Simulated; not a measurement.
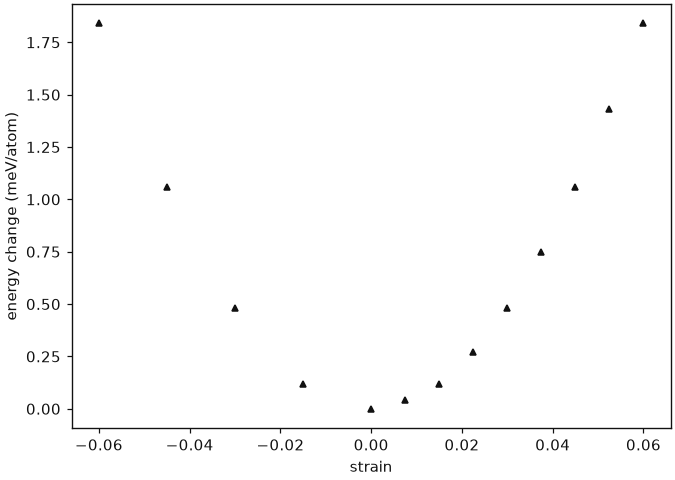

The figure shows the energy change against strain.

Computed with an electronic-structure code: homogeneous strain of a crystal along one Voigt pattern with engineering shear, fractional coordinates fixed, by plane-wave density functional theory with PAW datasets, free energies less that of the undisturbed cell, pressure positive in compression; scalar-relativistic. Level: PBEsol, no spin polarisation.

For which of these solids was it computed?
A. Ti, Fm-3m (No. 225), 16.7 Å³/atom, strain pattern [1, -1, 0, 0, 0, 0]
B. AlGa₃N₄, Pm (No. 6), 11.1 Å³/atom, strain pattern [0, 0, 1, 0, 0, 0]
C. W₃O, Pm-3n (No. 223), 14.1 Å³/atom, strain pattern [0, 0, 0, 0, 0, 1]

C, W₃O: energy change from 0.00 meV/atom to 1.84 meV/atom. The others give: Ti, energy change from 0.00 meV/atom to 1.71 meV/atom; AlGa₃N₄, energy change from 0 meV/atom to 480 meV/atom.

For Ti, limits of the calculation: coarse k mesh; reference crystal is not relaxed.

For W₃O, limits of the calculation: no spin polarisation, a magnetic state may lie lower.

Run times: 28 of the runs behind this (PBEsol single point) took 2 to 49 s of wall time each (median 30 s), on 1 to 2 threads of Intel Xeon at 2.5 GHz (Skylake/Cascade Lake). The hosts were shared, and the program was a development build.
